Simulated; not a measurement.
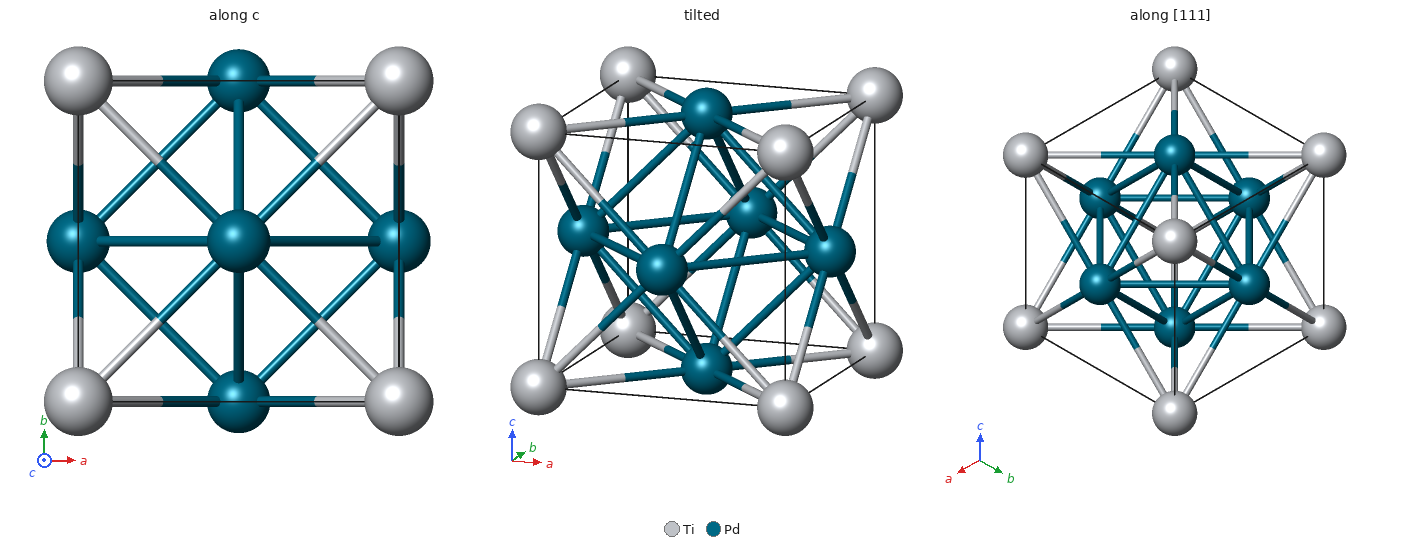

Crystal structure, ball-and-stick style, seen along the c axis, slightly off an axis and along [111]. The frame is the conventional unit cell; atoms at its boundary are shown with their periodic copies.

The box has a = 3.873 Å, b = 3.873 Å, c = 3.873 Å, α = 90.00°, β = 90.00°, γ = 90.00°.

What composition does the cell have?

TiPd3. The cell holds 1 Ti, 3 Pd, counting shared atoms by their share.

What structure family is shown?

Cu₃Au (L1₂) type.

Does the bonding give isolated units, chains, sheets or a framework?

The bonds build a three-dimensional framework.

The cell started as a structure listed in the Materials Project. The final geometry of a relaxation with DFT PBE+D3(BJ), scalar-relativistic, plane waves, PAW is shown.

Timing: the PBE+D3(BJ) cell relaxation behind this (4 atoms in its input) took 37 s of wall time on one thread of AMD EPYC 7B13 (Zen 3), with a peak memory of 0.51 GiB. The host was shared, so the time is rough. The program was a development build.
